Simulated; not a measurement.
**Geometry relaxation of Zr$_{4}$O (part 1 of 3)**

- system: Zr$_{4}$O (15 atoms in the cell)
- method: DFT r2SCAN, scalar-relativistic, plane waves, PAW, no spin polarisation

The structure derives from a Materials Project entry. It belongs to a series of runs on one base structure; here: volume × 1.10, shape and atoms relaxed.

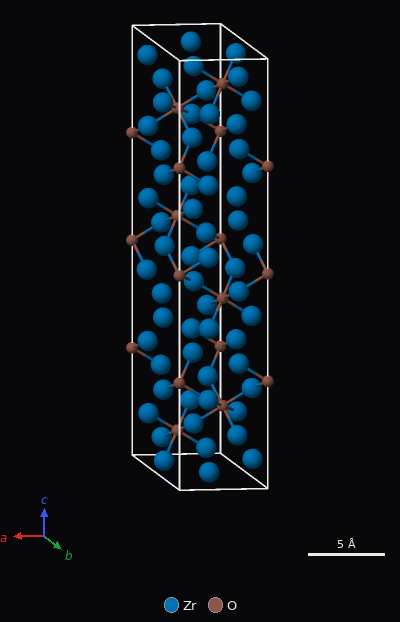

Figure 1. The structure as given in the input (ball-and-stick view of the cell 3 times as large as that of the calculation, set on its symmetry axes, seen at an oblique angle). An atom can appear more than once, as a periodic image. Near neighbours in the periodic cell (some may lie outside the picture): Zr has 1 O at 2.35 Å; Zr has 2 O at 2.33 Å; O has 6 Zr at 2.33 to 2.35 Å.

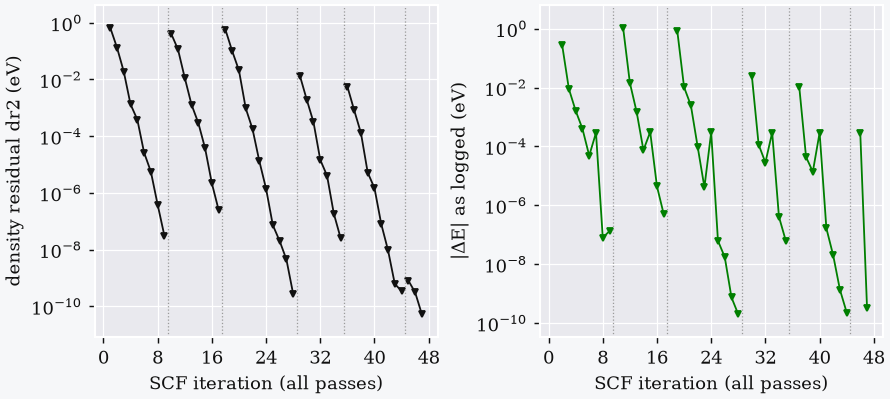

Figure 2. Convergence of the self-consistent field: density residual dr2 and size of the energy change against the SCF iteration. The dotted lines part the SCF passes of the relaxation: geometry steps, rejected trials and re-solves on a re-selected basis. The 6 passes take 3 to 11 iterations each, 47 in all.

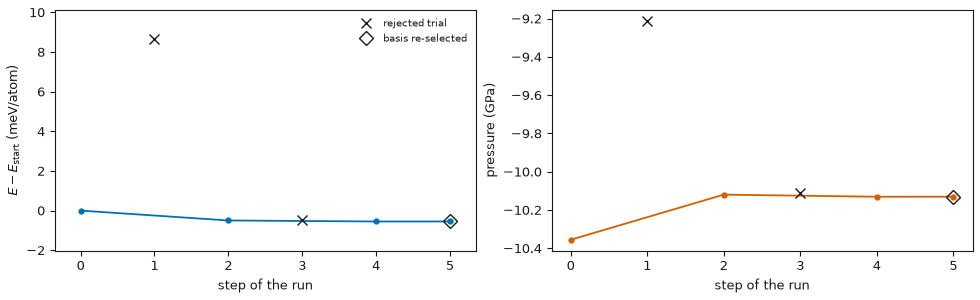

Figure 3. Progress of the relaxation, step by step (the first geometry is step 0 here and step 1 in the log). The largest moves relative to the cell, 0.013 Å, are those of Zr2, Zr4, Zr6, Zr8, Zr10 and Zr12. Largest moves by element: Zr 0.013 Å, O 0.006 Å. Among the contacts that change: Zr10–O13 2.330 → 2.324 Å, Zr11–O15 2.347 → 2.341 Å, Zr10–O14 2.332 → 2.326 Å. The space group stays R-3 (No. 148). After 4 geometry steps the energy has fallen by 0.5 meV per atom. Largest force component: 0.12 eV/Å at the start, 0.0042 eV/Å at the end. Pressure: −10.36 GPa at the start and −10.13 GPa at the end. The line search rejected the trial steps at points 1, 3 (counted from 0) and went back. A last SCF at the same geometry on a re-selected plane-wave basis shifts the energy by +0.0 meV per atom. (Atoms are counted from 1 in the order of the input.)

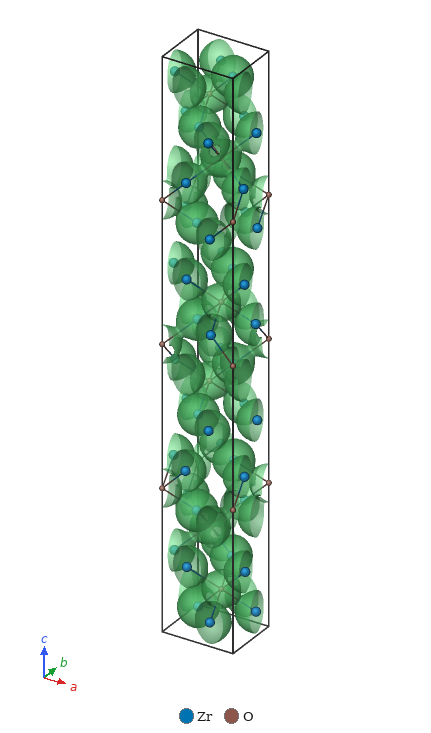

Figure 4. Isosurface of the valence electron density at 0.3 e/Å³ (green), seen slightly off an axis. Sticks mark near contacts. The outline is the cell set on symmetry axes. At this value the density is joined into sheets; it holds about 75 % of the electrons treated as valence (semicore included). On the grid the lowest density along these lines, outside the cores, is 0.36 e/Å³ (Zr–O, 2.32 Å). The plotted fields are those of the smooth pseudo-waves, so they aren't physical inside the PAW spheres.

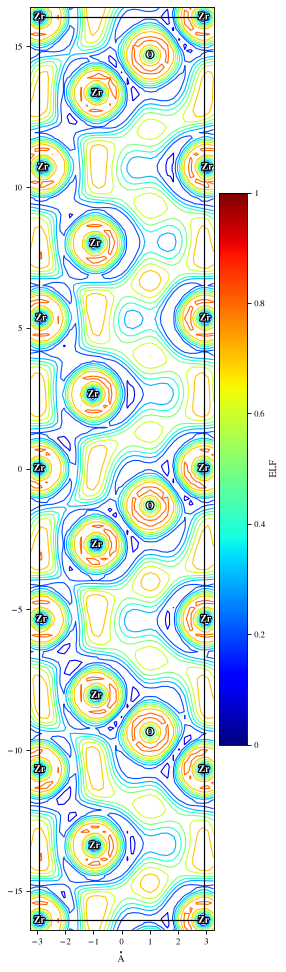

Figure 5. Electron localisation function on the (010) plane of the conventional cell. The section cuts through Zr and O sites. Zr–O (2.34 Å): the ELF peaks at about 0.80 in the valence shell of O, 0.6 Å from its nucleus, and drops to about 0.10 between the two atoms (no shared pair; the contact is polar). The strong features right at Zr lie inside the PAW spheres (semicore, d or f shells) and say nothing about bonding.

The input that produced these results follows, with the program's output.

### The input
```yaml
crystal:
  lattice:
    - [2.9181608549, 1.6848009551, 10.7023454841]
    - [-2.9181608549, 1.6848009551, 10.7023454841]
    - [0.0, -3.3696019102, 10.7023454841]
  atoms:
    - { symbol: Zr, position: [0.620426386, 0.9656193641, 0.2904348755] }
    - { symbol: Zr, position: [0.1237128101, 0.4714336141, 0.7815330561] }
    - { symbol: Zr, position: [0.9656193641, 0.2904348755, 0.620426386] }
    - { symbol: Zr, position: [0.4714336141, 0.7815330561, 0.1237128101] }
    - { symbol: Zr, position: [0.2904348755, 0.620426386, 0.9656193641] }
    - { symbol: Zr, position: [0.7815330561, 0.1237128101, 0.4714336141] }
    - { symbol: Zr, position: [0.0343806359, 0.7095651245, 0.379573614] }
    - { symbol: Zr, position: [0.5285663859, 0.2184669439, 0.8762871899] }
    - { symbol: Zr, position: [0.379573614, 0.0343806359, 0.7095651245] }
    - { symbol: Zr, position: [0.8762871899, 0.5285663859, 0.2184669439] }
    - { symbol: Zr, position: [0.7095651245, 0.379573614, 0.0343806359] }
    - { symbol: Zr, position: [0.2184669439, 0.8762871899, 0.5285663859] }
    - { symbol: O, position: [0.5, 0.5, 0.5] }
    - { symbol: O, position: [0.2497017209, 0.2497017209, 0.2497017209] }
    - { symbol: O, position: [0.7502982791, 0.7502982791, 0.7502982791] }
basis:
  ecutwfc: 500
kpoints:
  mp_grid: { grid: [6, 6, 6] }
hamiltonian:
  xc: r2scan
scf:
  occupations: { method: gaussian, width: 0.1 }
output:
  forces: true
  stress: true
  eigenvalues: true
  write_density: true
  write_potential: true
  elf: true
  volumetric_format: npy
relax:
  adjacent_minimum: "off"
  f_tol: 0.01
  max_steps: 30
  cell: { stress_tol: 0.1, fix: [volume] }
```

Command:
```bash
dft run input.yaml --threads 4 --pin off --max-ram 10240MiB --backend cpu --events-out ev --progress --plain --runs-dir out
```

### Output
```
basis.fft_grid_basis auto: the FFT boxes are laid along the combinations [[1, -1, 0], [0, 1, 0], [0, -1, 1]] of the cell's own vectors, 5.836, 11.220 and 5.836 Å long. The dense box has 45×90×45 points. Along the cell's own vectors, as sized, it would have 90×90×90, 4.00 times as many. Of the 6 symmetry operations that the crystal satisfies within crystal.symmetry.tolerance (time reversal apart; of a slab, those that keep its plane) the dense box along the cell's own vectors carries 6, and the one as laid loses 4 of those. basis.fft_grid_basis: typed keeps the cell's own vectors: state it where this run's energies or levels are differenced outside the engine with another run's, or held beside a run that keeps those vectors. Those combinations have planes normal to reciprocal vector 3, as the cell's own vectors have. Each planar average written beside output.write_density, output.write_potential has a row for each plane of the box: 45. The volumetric files lie along those combinations, not along the cell's own vectors: a cube or XSF file states them, and fields.json those of NumPy files.
Engine: dft, x86_64-unknown-linux-gnu
Pseudopotentials: kind: paw
Pseudopotential: Zr, paw, valence charge 12, recommended cutoff 500 eV (meta_gga), Zr.paw
Pseudopotential: O, paw, valence charge 6, recommended cutoff 500 eV (meta_gga), O.paw
Functional definition: r2SCAN
  parameter k0 = 0.174
  parameter k1 = 0.065
  parameter a1 = 4.9479
  exchange = r2scan_x(k0 = k0, k1 = k1, a1 = a1)
  correlation = r2scan_c
Crystal: 15 atoms, lattice volume = 315.710 Å³
Basis set: ecut = 500 eV, 8061 PW (Γ), FFT grids on a1−a2, a2, −a2+a3, exchange–correlation on 180×360×180 points (64 copies of the dense FFT grid, shifted against one another)
Bands: 98, of which v1, the nominal top of the filled ones, is band 81 counted from 1 (80 counted from 0)
Symmetry: 6 space group operations
Space group: R-3 (ITA 148), of the structure as read, at distance tolerance 6.8e-5 Å
k-points: 40 of 216
Non-local potential: Zr, projectors of the file, l = 0: 3, l = 1: 2, l = 2: 2, l = 3: 2
Non-local potential: O, projectors of the file, l = 0: 2, l = 1: 2, l = 2: 1
PAW form: soft (Blöchl's): semilocal exchange-correlation on the pseudo side does not see the compensation charge
PAW frozen core: Zr, regenerated for the run's functional (the file was generated under x = pbe(κ = 0.804, μ = 0.2195149727645171), c = pbe(β = 0.06672455060314922))
PAW frozen core: O, regenerated for the run's functional (the file was generated under x = pbe(κ = 0.804, μ = 0.2195149727645171), c = pbe(β = 0.06672455060314922))
PAW one-centre angular grid: Zr, 590 points (default); XC on 160 Gauss nodes
PAW one-centre angular grid: O, 302 points (default); XC on 160 Gauss nodes
Initial density: superposition of atomic densities (neutral atoms: chi_scale 0, normalization atom), corrected by the library's trained network
Initial wavefunctions: pseudopotential atomic-orbital guess
Functional: x = r2scan, c = r2scan; τ floored in thin density (d = 2e-4 eV/Å³)
SCF iter   1: F=—  HF=-52055.410442 eV  |F-HF|=—  |Δ(HF+E_count)|=         —  Δρ=1.30e-2  dr2=6.79e-1  dr2_τ=2.94e-1  ethr=1.77e-3  ⟨swp⟩=7.3  Hψ=15713  notcnv=0
preconditioner: auto → Kerker (q_TF=auto, 2.441 Å⁻¹)  [metal: Δε(μ)=0.024 eV  Ē_g=4.450 eV  σ=0.100 eV  W_gap=0.13  n_scr=68 (ndim 8)  ℏωp=16.2 eV  f_vac=0.000  D(μ)=5.23/eV (n_scr^D=28)]
SCF iter   2: F=—  HF=-52055.696164 eV  |F-HF|=—  |Δ(HF+E_count)|=   2.86e-1  Δρ=6.19e-3  dr2=1.34e-1  dr2_τ=1.09e-2  ethr=4.19e-4  ⟨swp⟩=2.0  Hψ=6260  notcnv=0  defer=260
SCF iter   3: F=—  HF=-52055.687202 eV  |F-HF|=—  |Δ(HF+E_count)|=   8.96e-3  Δρ=2.30e-3  dr2=1.91e-2  dr2_τ=1.14e-3  ethr=8.25e-5  ⟨swp⟩=2.0  Hψ=4861  notcnv=0  defer=260
SCF iter   4: F=—  HF=-52055.688834 eV  |F-HF|=—  |Δ(HF+E_count)|=   1.63e-3  Δρ=5.43e-4  dr2=1.33e-3  dr2_τ=7.26e-5  ethr=1.18e-5  ⟨swp⟩=2.0  Hψ=4999  notcnv=0  defer=260
SCF iter   5: F=—  HF=-52055.689232 eV  |F-HF|=—  |Δ(HF+E_count)|=   3.99e-4  Δρ=3.69e-4  dr2=3.87e-4  dr2_τ=5.17e-5  ethr=8.21e-7  ⟨swp⟩=2.0  Hψ=5176  notcnv=0  defer=260
SCF iter   6: F=—  HF=-52055.689184 eV  |F-HF|=—  |Δ(HF+E_count)|=   4.85e-5  Δρ=8.28e-5  dr2=2.64e-5  dr2_τ=1.43e-6  ethr=2.39e-7  ⟨swp⟩=2.0  Hψ=4511  notcnv=0  defer=260
SCF iter   7: F=—  HF=-52055.688895 eV  |F-HF|=—  |Δ(HF+E_count)|=   2.89e-4  Δρ=4.30e-5  dr2=5.61e-6  dr2_τ=5.70e-7  ethr=1.63e-8  ⟨swp⟩=2.0  Hψ=6787  notcnv=0  defer=260
SCF iter   8: F=—  HF=-52055.688895 eV  |F-HF|=—  |Δ(HF+E_count)|=   7.92e-8  Δρ=9.60e-6  dr2=3.85e-7  dr2_τ=2.97e-8  ethr=3.46e-9  ⟨swp⟩=2.0  Hψ=4973  notcnv=0  defer=260
SCF iter   9: F=-52055.688895 eV  HF=-52055.688895 eV  |F-HF|=4.39e-9  |Δ(HF+E_count)|=   1.33e-7  Δρ=2.62e-6  dr2=3.07e-8  dr2_τ=1.90e-9  ethr=6.17e-11  ⟨swp⟩=15.0  Hψ=24925  notcnv=0
SCF 1 converged in 9 iterations: F = -52055.688895 eV  dr2 = 3.07e-8
  greatest PAW one-centre occupation: 0.989 electrons in one spin orbital (limit 2), on the Zr atom at site 10 (counted from 0), in its partial waves of l = 0
relax step   1: F+E_penalty+E_count = -52055.68889537 eV  Δ(F+E_penalty+E_count) = +0.000e0 eV  max|allowed force component| = 1.189e-1 eV/Å  Δτ_max = 0.0000 Å  P = -10.355 GPa  Ω = 315.710 Å³  fix = [volume]  reactions: volume -10.355 GPa  (9 SCF iters, dr2 threshold 1.00e-7 eV, accepted)
Basis set: ecut = 500 eV, 8067 PW (Γ), FFT grids on a1−a2, a2, −a2+a3, exchange–correlation on 180×360×180 points (64 copies of the dense FFT grid, shifted against one another)
Initial density: handed on by an earlier stage of this run
Initial wavefunctions: those handed on with the density
iter 1 solved again at ethr=2.46e-4 eV; its pass at ethr=3.10e-3 eV (dr2=3.98e-1 eV) is discarded
SCF iter   1: F=—  HF=-52054.482504 eV  |F-HF|=—  |Δ(HF+E_count)|=         —  Δρ=5.93e-3  dr2=4.12e-1  dr2_τ=2.25e0  ethr=2.46e-4  ⟨swp⟩=1.0  Hψ=16753  notcnv=0
preconditioner: auto → Kerker (q_TF=auto, 2.441 Å⁻¹)  [metal: Δε(μ)=0.021 eV  Ē_g=4.395 eV  σ=0.100 eV  W_gap=0.12  n_scr=68 (ndim 8)  ℏωp=16.2 eV  f_vac=0.000  D(μ)=5.74/eV (n_scr^D=30)]
SCF iter   2: F=—  HF=-52055.575243 eV  |F-HF|=—  |Δ(HF+E_count)|=    1.09e0  Δρ=3.22e-3  dr2=1.16e-1  dr2_τ=1.60e-3  ethr=2.46e-4  ⟨swp⟩=2.0  Hψ=7600  notcnv=0
SCF iter   3: F=—  HF=-52055.560802 eV  |F-HF|=—  |Δ(HF+E_count)|=   1.44e-2  Δρ=1.03e-3  dr2=1.15e-2  dr2_τ=5.92e-4  ethr=7.19e-5  ⟨swp⟩=2.0  Hψ=4751  notcnv=0
SCF iter   4: F=—  HF=-52055.559326 eV  |F-HF|=—  |Δ(HF+E_count)|=   1.48e-3  Δρ=5.01e-4  dr2=1.30e-3  dr2_τ=1.01e-4  ethr=7.13e-6  ⟨swp⟩=2.0  Hψ=5014  notcnv=0
SCF iter   5: F=—  HF=-52055.559251 eV  |F-HF|=—  |Δ(HF+E_count)|=   7.47e-5  Δρ=3.10e-4  dr2=2.95e-4  dr2_τ=3.49e-5  ethr=8.05e-7  ⟨swp⟩=2.0  Hψ=5216  notcnv=0
SCF iter   6: F=—  HF=-52055.558944 eV  |F-HF|=—  |Δ(HF+E_count)|=   3.08e-4  Δρ=7.34e-5  dr2=3.77e-5  dr2_τ=1.66e-6  ethr=1.82e-7  ⟨swp⟩=2.0  Hψ=5222  notcnv=0
SCF iter   7: F=—  HF=-52055.558948 eV  |F-HF|=—  |Δ(HF+E_count)|=   4.36e-6  Δρ=2.33e-5  dr2=2.18e-6  dr2_τ=1.52e-7  ethr=2.33e-8  ⟨swp⟩=2.0  Hψ=5123  notcnv=0
SCF iter   8: F=-52055.558948 eV  HF=-52055.558948 eV  |F-HF|=8.90e-8  |Δ(HF+E_count)|=   4.94e-7  Δρ=7.09e-6  dr2=2.51e-7  dr2_τ=1.44e-8  ethr=5.45e-10  ⟨swp⟩=12.7  Hψ=28824  notcnv=0
SCF 2 converged in 8 iterations: F = -52055.558948 eV  dr2 = 2.51e-7
relax step   2: F+E_penalty+E_count = -52055.55894829 eV  Δ(F+E_penalty+E_count) = +1.299e-1 eV  max|allowed force component| = 6.045e-1 eV/Å  Δτ_max = 0.0617 Å  P = -9.210 GPa  Ω = 315.710 Å³  energy of the carried Pulay correction = +1.125e-16 eV  fix = [volume]  (8 SCF iters, dr2 threshold 8.83e-7 eV, rejected (line search))
Basis set: ecut = 500 eV, 8037 PW (Γ), FFT grids on a1−a2, a2, −a2+a3, exchange–correlation on 180×360×180 points (64 copies of the dense FFT grid, shifted against one another)
iter 1 solved again at ethr=3.75e-4 eV; its pass at ethr=3.10e-3 eV (dr2=6.07e-1 eV) is discarded
```

The r2SCAN fixed-volume relaxation behind this (15 atoms in its input) took 3.7 min (wall time) on 4 threads of virtual AMD Turin (Zen 5), with a peak memory of 2.6 GiB. The host was shared, and the program was a development build.
